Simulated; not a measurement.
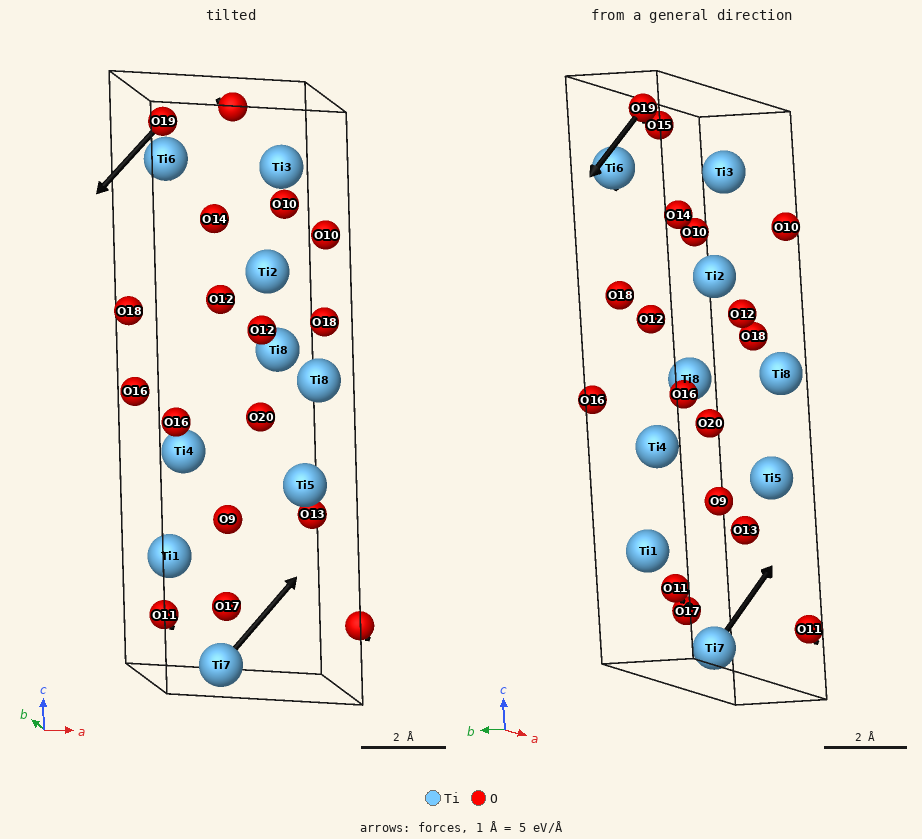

Spheres-only representation of a periodic structure, projected slightly off an axis and from a general direction. One simulation cell is outlined, and atoms on its boundary appear in each equivalent place. The arrows are the computed forces on the atoms.

System: Ti₂O₃. Computational set-up: DFT PBEsol, scalar-relativistic, plane waves, PAW, plane waves up to 420 eV, k-grid 7×11×3, Gaussian smearing of 0.03 eV, no spin polarisation.

Could this be the end point of a relaxation?

Answer. No. The atoms still feel forces of up to about 12 eV/Å, far above a usual threshold of 0.01 to 0.03 eV/Å.

Provenance: a structure listed in the Materials Project. The cell was then strained or its atoms displaced on purpose. It was run through an electronic-structure code as a DFT input.

The PBEsol single point behind this (20 atoms in its input) took 47 s on 2 threads of AMD EPYC 9R45 (Zen 5), with a peak memory of 1.9 GiB. The host was shared, so the time is rough. The program was a development build.
